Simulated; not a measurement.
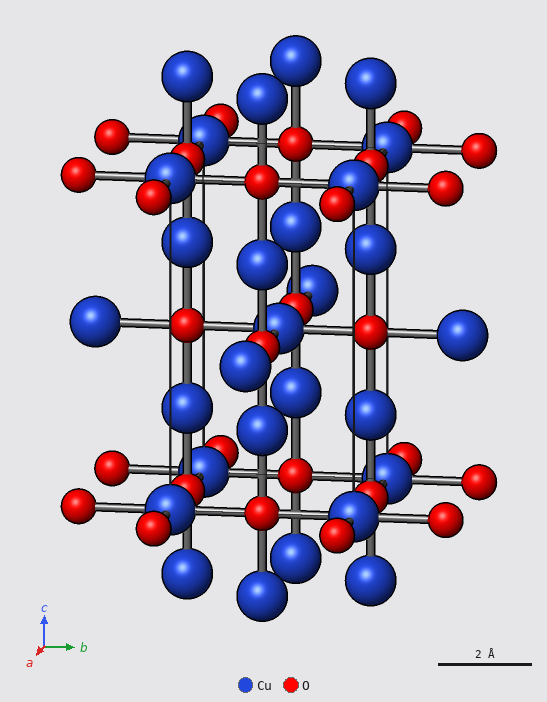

Cu3O2, space group I4/mmm (No. 139), a = 4.046 Å, b = 4.046 Å, c = 7.347 Å, α = 90.00°, β = 90.00°, γ = 90.00°. Crystal structure, ball-and-stick style, seen slightly off an axis. The frame is the conventional unit cell; atoms at its boundary are shown with their periodic copies. Atoms just outside the outline that bond to atoms inside are added. This one geometry was run with six functionals. The cell is a structure listed in the Materials Project. It needn't be the stable form of this composition.

Alike in all runs: unnamed code; potentials built-in PAW; cutoff 420 eV; k mesh 9 × 9 × 9 on the run's cell of 5 atoms; occupations fermi-dirac, width 0.05 eV; no spin polarisation; no spin-orbit coupling. All runs are metallic.

```tsv
level	pressure (GPa)
BLYP	6.4
revPBE	?
RPBE	5.4
PBE	0.7
LDA	-11.8
PBEsol	-6.2
```

### What does revPBE give?

Pressure 4.1 GPa. That is between PBE and RPBE in pressure.

### Order the levels by the equilibrium volume that these pressures point to, smallest first.

LDA (-11.8 GPa), PBEsol (-6.2 GPa), PBE (0.7 GPa), revPBE (4.1 GPa), RPBE (5.4 GPa), BLYP (6.4 GPa). A higher pressure at one volume points to a larger equilibrium volume, as long as the bulk moduli are alike; rows a few tenths of a GPa apart can't be told apart.

Notes on single rows: BLYP and LDA: the pressure holds a Pulay correction of +0.6 GPa for the finite cutoff; revPBE, PBE and PBEsol: the pressure holds a Pulay correction of +0.5 GPa for the finite cutoff; RPBE: the pressure holds a Pulay correction of +0.4 GPa for the finite cutoff.

Caveat: an odd number of electrons without spin polarisation forces a metal, and a magnetic or distorted state may lie lower; the run has no spin polarisation, which matters if the crystal is magnetic.

Time and hardware: 6 timed runs behind this (inputs of 5 atoms) took 22 to 27 s of wall time each (median 23 s), on 2 threads of Arm Neoverse V1. Launch command: `dft run input.yaml --threads 2 --pin off --max-ram 5632MiB --backend cpu --events-out ev --progress --plain --runs-dir out`. The hosts were shared with other jobs. The program was a development build.
